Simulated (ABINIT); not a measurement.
## Geometry relaxation of P (part 4 of 4)

The same run, continued: P (R-3m, 2 atoms in the cell); Kohn-Sham DFT of a periodic cell, LDA, PseudoDojo NC SR LDA v0.4.1 standard, no spin polarisation (ABINIT 10.8.3); cutoff 653.07 eV, 7×7×7 k-mesh, fermi-dirac of 0.05 eV. The structure derives from a Materials Project entry.

Geometry of the input (Å; fractional positions):
```
1.7257  0.9963  3.1297
-1.7257  0.9963  3.1297
0.0000  -1.9927  3.1297
P  0.7729  0.7729  0.7729
P  0.2271  0.2271  0.2271
```

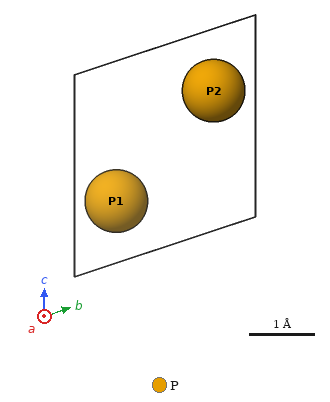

Figure 1. The geometry at step 5 of the log (ball-and-stick view of the reduced cell, along the a axis; atoms are numbered from 1 in the order of the input).

The program's output, continued:
```
--- !ResultsGS
iteration_state: {dtset: 1, itime: 9, icycle: 1, }
comment   : Summary of ground state results
lattice_vectors:
- [  3.2341195,   1.8672198,   5.5973407, ]
- [ -3.2341195,   1.8672198,   5.5973407, ]
- [  0.0000000,  -3.7344395,   5.5973407, ]
lattice_lengths: [   6.72876,    6.72876,    6.72876, ]
lattice_angles: [ 57.455,  57.455,  57.455, ] # degrees, (23, 13, 12)
lattice_volume:   2.0280772E+02
convergence: {deltae: -6.217E-14, res2:  7.162E-13, residm:  4.267E-10, diffor: null, }
etotal    :  -1.39127119E+01
entropy   :   0.00000000E+00
fermie    :   3.33230340E-01
cartesian_stress_tensor: # hartree/bohr^3
- [  1.29777978E-07,   0.00000000E+00,   0.00000000E+00, ]
- [  0.00000000E+00,   1.29777916E-07,  -3.85413869E-14, ]
- [  0.00000000E+00,  -3.85413869E-14,  -4.00856576E-07, ]
pressure_GPa:   1.3857E-03
xred      :
- [  7.6821E-01,   7.6821E-01,   7.6821E-01,  P]
- [  2.3179E-01,   2.3179E-01,   2.3179E-01,  P]
cartesian_forces: # hartree/bohr
- [  7.98643411E-22,  -1.16168828E-20,  -2.54040690E-05, ]
- [ -7.98643411E-22,   1.16168828E-20,   2.54040690E-05, ]
force_length_stats: {min:   2.54040690E-05, max:   2.54040690E-05, mean:   2.54040690E-05, }
...

 Integrated electronic density in atomic spheres:
 ------------------------------------------------
 Atom  Sphere_radius  Integrated_density
    1        2.00000          2.76128738
    2        2.00000          2.76128738

---OUTPUT-----------------------------------------------------------------------

 Cartesian coordinates (xcart) [bohr]
 -1.51115391808917E-16  1.45403712757576E-10  1.28997481283179E+01
 -7.56642436326580E-17  4.38777739923412E-11  3.89227410412380E+00
 Reduced coordinates (xred)
  7.68206946712824E-01  7.68206946712824E-01  7.68206946712825E-01
  2.31793053287176E-01  2.31793053287176E-01  2.31793053287175E-01
 Cartesian forces (fcart) [Ha/bohr]; max,rms= 2.54041E-05 1.46670E-05 (free atoms)
  7.98643411315567E-22 -1.16168828390061E-20 -2.54040690441481E-05
 -7.98643411315567E-22  1.16168828390061E-20  2.54040690441481E-05
 Gradient of E wrt nuclear positions in reduced coordinates (gred)
  1.42195230727940E-04  1.42195230727940E-04  1.42195230727940E-04
 -1.42195230727940E-04 -1.42195230727940E-04 -1.42195230727940E-04
 Scale of Primitive Cell (acell) [bohr]
  6.72876377301067E+00  6.72876377301067E+00  6.72876377297222E+00
 Real space primitive translations (rprimd) [bohr]
  3.23411949067183E+00  1.86721975861081E+00  5.59734074414723E+00
 -3.23411949067183E+00  1.86721975861081E+00  5.59734074414723E+00
  0.00000000000000E+00 -3.73443951703233E+00  5.59734074414724E+00
 Unitary Cell Volume (ucvol) [Bohr^3]=  2.02807724492785E+02
 Angles (23,13,12)= [degrees]
  5.74545451993695E+01  5.74545451993695E+01  5.74545451987633E+01
 Lengths [Bohr]
  6.72876377301067E+00  6.72876377301067E+00  6.72876377297222E+00
 Stress tensor in cartesian coordinates (strten) [Ha/bohr^3]
  1.29777978148237E-07  0.00000000000000E+00  0.00000000000000E+00
  0.00000000000000E+00  1.29777916199093E-07 -3.85413869010371E-14
  0.00000000000000E+00 -3.85413869010371E-14 -4.00856576114085E-07
 Total energy (etotal) [Ha]= -1.39127119380181E+01

 Difference of energy with previous step (new-old):
           Absolute (Ha)=-1.35322E-07
           Relative     =-9.72648E-09

--- Iteration: (10/50) Internal Cycle: (1/1)
--------------------------------------------------------------------------------

---SELF-CONSISTENT-FIELD CONVERGENCE--------------------------------------------

--- !BeginCycle
iteration_state: {dtset: 1, itime: 10, icycle: 1, }
solver: {iscf: 7, nstep: 80, nline: 4, wfoptalg: 0, }
tolerances: {tolvrs: 1.00E-12, }
...

     iter   Etot(hartree)      deltaE(h)  residm     vres2
 ETOT  1  -13.912711938795    -1.391E+01 2.642E-10 1.081E-05
 ETOT  2  -13.912711940237    -1.442E-09 7.122E-11 2.817E-07
 ETOT  3  -13.912711940282    -4.457E-11 7.875E-12 5.775E-09
 ETOT  4  -13.912711940282    -4.832E-13 9.929E-12 3.241E-11
 ETOT  5  -13.912711940282    -9.415E-14 1.137E-12 2.536E-13

 At SCF step    5       vres2   =  2.54E-13 < tolvrs=  1.00E-12 =>converged.

 Cartesian components of stress tensor (hartree/bohr^3)
  sigma(1 1)=  1.72350121E-07  sigma(3 2)= -3.85458797E-14
  sigma(2 2)=  1.72350059E-07  sigma(3 1)=  0.00000000E+00
  sigma(3 3)= -3.49284026E-07  sigma(2 1)=  0.00000000E+00

--- !ResultsGS
iteration_state: {dtset: 1, itime: 10, icycle: 1, }
comment   : Summary of ground state results
lattice_vectors:
- [  3.2341449,   1.8672344,   5.5970861, ]
- [ -3.2341449,   1.8672344,   5.5970861, ]
- [  0.0000000,  -3.7344688,   5.5970861, ]
lattice_lengths: [   6.72857,    6.72857,    6.72857, ]
lattice_angles: [ 57.457,  57.457,  57.457, ] # degrees, (23, 13, 12)
lattice_volume:   2.0280168E+02
convergence: {deltae: -9.415E-14, res2:  2.536E-13, residm:  1.137E-12, diffor: null, }
etotal    :  -1.39127119E+01
entropy   :   0.00000000E+00
fermie    :   3.33230717E-01
cartesian_stress_tensor: # hartree/bohr^3
- [  1.72350121E-07,   0.00000000E+00,   0.00000000E+00, ]
- [  0.00000000E+00,   1.72350059E-07,  -3.85458797E-14, ]
- [  0.00000000E+00,  -3.85458797E-14,  -3.49284026E-07, ]
pressure_GPa:   4.4954E-05
xred      :
- [  7.6820E-01,   7.6820E-01,   7.6820E-01,  P]
- [  2.3180E-01,   2.3180E-01,   2.3180E-01,  P]
cartesian_forces: # hartree/bohr
- [  2.34076650E-21,   3.80051328E-22,  -2.02752073E-05, ]
- [ -2.34076650E-21,  -3.80051328E-22,   2.02752073E-05, ]
force_length_stats: {min:   2.02752073E-05, max:   2.02752073E-05, mean:   2.02752073E-05, }
...

 Integrated electronic density in atomic spheres:
 ------------------------------------------------
 Atom  Sphere_radius  Integrated_density
    1        2.00000          2.76122844
    2        2.00000          2.76122844

---OUTPUT-----------------------------------------------------------------------

 Cartesian coordinates (xcart) [bohr]
 -7.64828053043981E-17  1.45396884125205E-10  1.28990254299524E+01
 -1.29043602684169E-16  4.38776155888139E-11  3.89223292577410E+00
 Reduced coordinates (xred)
  7.68198854230201E-01  7.68198854230201E-01  7.68198854230202E-01
  2.31801145769799E-01  2.31801145769799E-01  2.31801145769798E-01
 Cartesian forces (fcart) [Ha/bohr]; max,rms= 2.02752E-05 1.17059E-05 (free atoms)
  2.34076650413237E-21  3.80051327662750E-22 -2.02752073411492E-05
 -2.34076650413237E-21 -3.80051327662750E-22  2.02752073411492E-05
 Gradient of E wrt nuclear positions in reduced coordinates (gred)
  1.13482081560387E-04  1.13482081560387E-04  1.13482081560387E-04
 -1.13482081560387E-04 -1.13482081560387E-04 -1.13482081560387E-04
 Scale of Primitive Cell (acell) [bohr]
  6.72856823017572E+00  6.72856823017572E+00  6.72856823013728E+00
 Real space primitive translations (rprimd) [bohr]
  3.23414487257614E+00  1.86723441286009E+00  5.59708611857550E+00
 -3.23414487257614E+00  1.86723441286009E+00  5.59708611857550E+00
  0.00000000000000E+00 -3.73446882553091E+00  5.59708611857550E+00
 Unitary Cell Volume (ucvol) [Bohr^3]=  2.02801681882085E+02
 Angles (23,13,12)= [degrees]
  5.74568634524204E+01  5.74568634524204E+01  5.74568634518142E+01
 Lengths [Bohr]
  6.72856823017572E+00  6.72856823017572E+00  6.72856823013728E+00
 Stress tensor in cartesian coordinates (strten) [Ha/bohr^3]
  1.72350120750207E-07  0.00000000000000E+00  0.00000000000000E+00
  0.00000000000000E+00  1.72350058795425E-07 -3.85458797179705E-14
  0.00000000000000E+00 -3.85458797179705E-14 -3.49284025818238E-07
 Total energy (etotal) [Ha]= -1.39127119402824E+01

 Difference of energy with previous step (new-old):
           Absolute (Ha)=-2.26436E-09
           Relative     =-1.62755E-10

--- Iteration: (11/50) Internal Cycle: (1/1)
--------------------------------------------------------------------------------

---SELF-CONSISTENT-FIELD CONVERGENCE--------------------------------------------

--- !BeginCycle
iteration_state: {dtset: 1, itime: 11, icycle: 1, }
solver: {iscf: 7, nstep: 80, nline: 4, wfoptalg: 0, }
tolerances: {tolvrs: 1.00E-12, }
...

     iter   Etot(hartree)      deltaE(h)  residm     vres2
 ETOT  1  -13.912711943479    -1.391E+01 6.353E-10 1.164E-05
 ETOT  2  -13.912711945027    -1.548E-09 2.417E-11 3.058E-07
 ETOT  3  -13.912711945074    -4.667E-11 3.041E-12 7.794E-09
 ETOT  4  -13.912711945075    -8.242E-13 1.705E-12 5.371E-11
 ETOT  5  -13.912711945075    -6.040E-14 2.629E-13 2.312E-13

 At SCF step    5       vres2   =  2.31E-13 < tolvrs=  1.00E-12 =>converged.

 Cartesian components of stress tensor (hartree/bohr^3)
  sigma(1 1)=  1.77019828E-07  sigma(3 2)= -3.85485486E-14
  sigma(2 2)=  1.77019766E-07  sigma(3 1)=  0.00000000E+00
  sigma(3 3)= -1.39865769E-07  sigma(2 1)=  0.00000000E+00

--- !ResultsGS
iteration_state: {dtset: 1, itime: 11, icycle: 1, }
comment   : Summary of ground state results
lattice_vectors:
- [  3.2341295,   1.8672256,   5.5969262, ]
- [ -3.2341295,   1.8672256,   5.5969262, ]
- [  0.0000000,  -3.7344511,   5.5969262, ]
lattice_lengths: [   6.72843,    6.72843,    6.72843, ]
lattice_angles: [ 57.458,  57.458,  57.458, ] # degrees, (23, 13, 12)
lattice_volume:   2.0279396E+02
convergence: {deltae: -6.040E-14, res2:  2.312E-13, residm:  2.629E-13, diffor: null, }
etotal    :  -1.39127119E+01
entropy   :   0.00000000E+00
fermie    :   3.33230184E-01
cartesian_stress_tensor: # hartree/bohr^3
- [  1.77019828E-07,   0.00000000E+00,   0.00000000E+00, ]
- [  0.00000000E+00,   1.77019766E-07,  -3.85485486E-14, ]
- [  0.00000000E+00,  -3.85485486E-14,  -1.39865769E-07, ]
pressure_GPa:  -2.1004E-03
xred      :
- [  7.6819E-01,   7.6819E-01,   7.6819E-01,  P]
- [  2.3181E-01,   2.3181E-01,   2.3181E-01,  P]
cartesian_forces: # hartree/bohr
- [  1.42863811E-21,   2.32514618E-23,  -6.16198742E-06, ]
- [ -1.42863811E-21,  -2.32514618E-23,   6.16198742E-06, ]
force_length_stats: {min:   6.16198742E-06, max:   6.16198742E-06, mean:   6.16198742E-06, }
...

 Integrated electronic density in atomic spheres:
 ------------------------------------------------
 Atom  Sphere_radius  Integrated_density
    1        2.00000          2.76115007
    2        2.00000          2.76115007

---OUTPUT-----------------------------------------------------------------------

 Cartesian coordinates (xcart) [bohr]
  5.56410916722106E-16  1.45389737101812E-10  1.28984345590975E+01
 -1.07722527826212E-17  4.38779087122864E-11  3.89234396175346E+00
 Reduced coordinates (xred)
  7.68185617068326E-01  7.68185617068326E-01  7.68185617068327E-01
  2.31814382931674E-01  2.31814382931674E-01  2.31814382931673E-01
 Cartesian forces (fcart) [Ha/bohr]; max,rms= 6.16199E-06 3.55763E-06 (free atoms)
  1.42863811399233E-21  2.32514618223013E-23 -6.16198741934804E-06
 -1.42863811399233E-21 -2.32514618223013E-23  6.16198741934804E-06
 Gradient of E wrt nuclear positions in reduced coordinates (gred)
  3.44881886688476E-05  3.44881886688476E-05  3.44881886688476E-05
 -3.44881886688476E-05 -3.44881886688476E-05 -3.44881886688476E-05
 Scale of Primitive Cell (acell) [bohr]
  6.72842535139079E+00  6.72842535139079E+00  6.72842535135235E+00
 Real space primitive translations (rprimd) [bohr]
  3.23412953312256E+00  1.86722555662243E+00  5.59692617361698E+00
 -3.23412953312256E+00  1.86722555662243E+00  5.59692617361698E+00
  0.00000000000000E+00 -3.73445111305560E+00  5.59692617361698E+00
 Unitary Cell Volume (ucvol) [Bohr^3]=  2.02793962820854E+02
 Angles (23,13,12)= [degrees]
  5.74578993353743E+01  5.74578993353743E+01  5.74578993347681E+01
 Lengths [Bohr]
  6.72842535139079E+00  6.72842535139079E+00  6.72842535135235E+00
 Stress tensor in cartesian coordinates (strten) [Ha/bohr^3]
  1.77019828326123E-07  0.00000000000000E+00  0.00000000000000E+00
  0.00000000000000E+00  1.77019766367439E-07 -3.85485486096364E-14
  0.00000000000000E+00 -3.85485486096364E-14 -1.39865769350871E-07
 Total energy (etotal) [Ha]= -1.39127119450750E+01

 Difference of energy with previous step (new-old):
           Absolute (Ha)=-4.79255E-09
           Relative     =-3.44473E-10

 At Broyd/MD step  11, gradients are converged :
  max grad (force/stress) = 1.7702E-05 < tolmxf= 2.0000E-05 ha/bohr (free atoms)

================================================================================

 ----iterations are completed or convergence reached----

 Mean square residual over all n,k,spin=   14.889E-16; max=  26.290E-14
 reduced coordinates (array xred) for    2 atoms
       0.768185617068      0.768185617068      0.768185617068
       0.231814382932      0.231814382932      0.231814382932
 rms dE/dt=  3.4488E-05; max dE/dt=  3.4488E-05; dE/dt below (all hartree)
    1       0.000034488189      0.000034488189      0.000034488189
    2      -0.000034488189     -0.000034488189     -0.000034488189

 cartesian coordinates (angstrom) at end:
    1      0.00000000000000     0.00000000007694     6.82555762036753
    2     -0.00000000000000     0.00000000002322     2.05973972015848

 cartesian forces (hartree/bohr) at end:
    1      0.00000000000000     0.00000000000000    -0.00000616198742
    2     -0.00000000000000    -0.00000000000000     0.00000616198742
 frms,max,avg= 3.5576251E-06 6.1619874E-06   0.000E+00  0.000E+00  0.000E+00 h/b

 cartesian forces (eV/Angstrom) at end:
    1      0.00000000000000     0.00000000000000    -0.00031686213308
    2     -0.00000000000000    -0.00000000000000     0.00031686213308
 frms,max,avg= 1.8294044E-04 3.1686213E-04   0.000E+00  0.000E+00  0.000E+00 e/A
 length scales=  6.728425351391  6.728425351391  6.728425351352 bohr
              =  3.560529358803  3.560529358803  3.560529358782 angstroms
 Fermi (or HOMO) energy (hartree) =   0.33323   Average Vxc (hartree)=  -0.40955
 Eigenvalues (hartree) for nkpt=  44  k points:
 kpt#   1, nband=  9, wtk=  0.00292, kpt=  0.0000  0.0000  0.0000 (reduced coord)
  -0.28973    0.22407    0.22817    0.22817    0.23253    0.40208    0.44489    0.44489
   0.53257
      occupation numbers for kpt#   1
   2.00000    2.00000    2.00000    2.00000    2.00000    0.00000    0.00000    0.00000
   0.00000
 prteigrs : prtvol=0 or 1, do not print more k-points.

--- !EnergyTerms
iteration_state     : {dtset: 1, itime: 11, icycle: 1, }
comment             : Components of total free energy in Hartree
kinetic             :  5.15476758048768E+00
hartree             :  5.19133549412610E-01
xc                  : -4.16206475394801E+00
Ewald energy        : -1.51077237325438E+01
psp_core            :  6.93475545057891E-01
local_psp           : -3.12483179453155E+00
non_local_psp       :  2.11470268386975E+00
internal            : -1.39125409221954E+01
'-kT*entropy'       : -1.71022879564646E-04
total_energy        : -1.39127119450750E+01
total_energy_eV     : -3.78584178466508E+02
band_energy         :  6.33415352126898E-01
...

 rms coord change=  4.7341E-03   atom, delta coord (reduced):
     1       -0.004734132932     -0.004734132932     -0.004734132932
     2        0.004734132932      0.004734132932      0.004734132932

 Cartesian components of stress tensor (hartree/bohr^3)
  sigma(1 1)=  1.77019828E-07  sigma(3 2)= -3.85485486E-14
  sigma(2 2)=  1.77019766E-07  sigma(3 1)=  0.00000000E+00
  sigma(3 3)= -1.39865769E-07  sigma(2 1)=  0.00000000E+00

-Cartesian components of stress tensor (GPa)         [Pressure= -2.1004E-03 GPa]
- sigma(1 1)=  5.20810316E-03  sigma(3 2)= -1.13413746E-09
- sigma(2 2)=  5.20810134E-03  sigma(3 1)=  0.00000000E+00
- sigma(3 3)= -4.11499300E-03  sigma(2 1)=  0.00000000E+00

== END DATASET(S) ==============================================================
================================================================================

 -outvars: echo values of variables after computation  --------
            acell      6.7284253514E+00  6.7284253514E+00  6.7284253514E+00 Bohr
           etotal     -1.3912711945E+01
            fcart      1.4286381140E-21  2.3251461822E-23 -6.1619874193E-06
                      -1.4286381140E-21 -2.3251461822E-23  6.1619874193E-06
            rprim      4.8066662915E-01  2.7751300774E-01  8.3183298934E-01
                      -4.8066662915E-01  2.7751300774E-01  8.3183298934E-01
                       0.0000000000E+00 -5.5502601546E-01  8.3183298935E-01
           strten      1.7701982833E-07  1.7701976637E-07 -1.3986576935E-07
                      -3.8548548610E-14  0.0000000000E+00  0.0000000000E+00
           xangst      2.9443997683E-16  7.6936935521E-11  6.8255576204E+00
                      -5.7004306788E-18  2.3219189337E-11  2.0597397202E+00
             xred      7.6818561707E-01  7.6818561707E-01  7.6818561707E-01
                       2.3181438293E-01  2.3181438293E-01  2.3181438293E-01
 Calculation completed.
```

Trajectory as extended XYZ (Å, eV, eV/Å), 11 frames, from step=0 to step=10:
```
2
Lattice="1.7257 0.9963 3.1297 -1.7257 0.9963 3.1297 0.0000 -1.9927 3.1297" Properties=species:S:1:pos:R:3:forces:R:3 step=0 energy=-378.54987
P     0.0000    0.0000    7.2570    0.0000   0.0000  -0.1305
P     0.0000    0.0000    2.1321    0.0000   0.0000   0.1305
2
Lattice="1.7209 0.9936 3.1152 -1.7209 0.9936 3.1152 0.0000 -1.9871 3.1152" Properties=species:S:1:pos:R:3:forces:R:3 step=1 energy=-378.55691
P     0.0000    0.0000    7.2220    0.0000   0.0000  -0.1780
P     0.0000    0.0000    2.1235    0.0000   0.0000   0.1780
2
Lattice="1.6981 0.9804 3.0379 -1.6981 0.9804 3.0379 0.0000 -1.9608 3.0379" Properties=species:S:1:pos:R:3:forces:R:3 step=2 energy=-378.57361
P     0.0000    0.0000    7.0320    0.0000   0.0000  -0.2920
P     0.0000    0.0000    2.0816    0.0000   0.0000   0.2920
2
Lattice="1.7004 0.9817 3.0339 -1.7004 0.9817 3.0339 0.0000 -1.9635 3.0339" Properties=species:S:1:pos:R:3:forces:R:3 step=3 energy=-378.57621
P     0.0000    0.0000    7.0201    0.0000   0.0000  -0.2448
P     0.0000    0.0000    2.0815    0.0000   0.0000   0.2448
2
Lattice="1.7090 0.9867 2.9853 -1.7090 0.9867 2.9853 0.0000 -1.9734 2.9853" Properties=species:S:1:pos:R:3:forces:R:3 step=4 energy=-378.58395
P     0.0000    0.0000    6.8878    0.0000   0.0000  -0.0166
P     0.0000    0.0000    2.0680    0.0000   0.0000   0.0166
2
Lattice="1.7098 0.9872 2.9790 -1.7098 0.9872 2.9790 0.0000 -1.9743 2.9790" Properties=species:S:1:pos:R:3:forces:R:3 step=5 energy=-378.58408
P     0.0000    0.0000    6.8710    0.0000   0.0000  -0.0079
P     0.0000    0.0000    2.0659    0.0000   0.0000   0.0079
2
Lattice="1.7106 0.9876 2.9710 -1.7106 0.9876 2.9710 0.0000 -1.9752 2.9710" Properties=species:S:1:pos:R:3:forces:R:3 step=6 energy=-378.58415
P     0.0000    0.0000    6.8499    0.0000   0.0000  -0.0032
P     0.0000    0.0000    2.0630    0.0000   0.0000   0.0032
2
Lattice="1.7111 0.9879 2.9653 -1.7111 0.9879 2.9653 0.0000 -1.9758 2.9653" Properties=species:S:1:pos:R:3:forces:R:3 step=7 energy=-378.58418
P     0.0000    0.0000    6.8350    0.0000   0.0000  -0.0021
P     0.0000    0.0000    2.0609    0.0000   0.0000   0.0021
2
Lattice="1.7114 0.9881 2.9620 -1.7114 0.9881 2.9620 0.0000 -1.9762 2.9620" Properties=species:S:1:pos:R:3:forces:R:3 step=8 energy=-378.58418
P     0.0000    0.0000    6.8263    0.0000   0.0000  -0.0013
P     0.0000    0.0000    2.0597    0.0000   0.0000   0.0013
2
Lattice="1.7114 0.9881 2.9619 -1.7114 0.9881 2.9619 0.0000 -1.9762 2.9619" Properties=species:S:1:pos:R:3:forces:R:3 step=9 energy=-378.58418
P     0.0000    0.0000    6.8259    0.0000   0.0000  -0.0010
P     0.0000    0.0000    2.0597    0.0000   0.0000   0.0010
2
Lattice="1.7114 0.9881 2.9618 -1.7114 0.9881 2.9618 0.0000 -1.9762 2.9618" Properties=species:S:1:pos:R:3:forces:R:3 step=10 energy=-378.58418
P     0.0000    0.0000    6.8256    0.0000   0.0000  -0.0003
P     0.0000    0.0000    2.0597    0.0000   0.0000   0.0003
```

Summary:

| quantity | value |
| --- | --- |
| outcome | converged |
| space group (tolerance 0.01 Å) | R-3m (166) |
| electrons treated | 10 |
| free energy | −378.5842 eV |
| Fermi energy | 9.068 eV |
| gap on the k-point mesh | none (metallic) |
| pressure | 0.00 GPa |
| final volume | 30.05 Å³ |
| largest force (length of the vector) at the end | under 0.001 eV/Å |
| final cell | a = 3.561 Å, b = 3.561 Å, c = 3.561 Å, α = 57.46°, β = 57.46°, γ = 57.46° |
| hardware | 1 thread of Intel Xeon @ 2.50GHz (Skylake/Cascade Lake), 32 GiB of memory available, shared host |
| wall time | 3.4 min |
| peak memory | 0.07 GiB |
